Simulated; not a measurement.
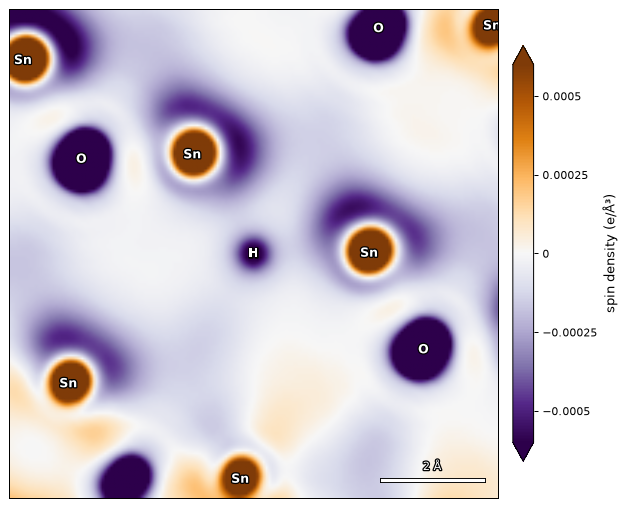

H on an oxygen site in SnO (64-site supercell, relaxed). Spin density (up less down): a map on a plane through the defect site (centre) and two of its neighbours; periodic copies of the defect may show near the edges.

Host space group Cmce; k mesh 1×1×1 (Γ alone, too coarse to place levels well against the band edges), Gaussian smearing of 0.05 eV; spin-polarised. The host cell comes from a database of computed structures, not from a measurement. The defect started at one place with small seeded moments; other sites and spin states weren't tried.

Computed with an electronic-structure code, DFT PBE, scalar-relativistic, plane waves, PAW.

In a PAW calculation such maps are meaningful between the atoms, not at the nuclei.

Q: What does the spin density show?

A: The supercell carries 0.9 μB, not a whole number, so levels are partly filled under the smearing.
- The unpaired spin is spread over 32 of the cell's 32 Sn atoms, so it isn't localised in this cell: about 15 % lies on the nine atoms within 2.8 Å of the site, out of 64.
- Shares are sums over atomic cells sized by the Bader volumes.

Time and hardware: 3 timed runs behind this (inputs of 64 atoms) took 6.6 s to 1.7 min of wall time each, on 8 threads of Arm Neoverse V1. Launch command: `dft run input.yaml --threads 8 --pin off --max-ram 16384MiB --backend cpu --events-out ev --progress --plain --runs-dir out`. The machines were shared with other jobs. The program was a development build.
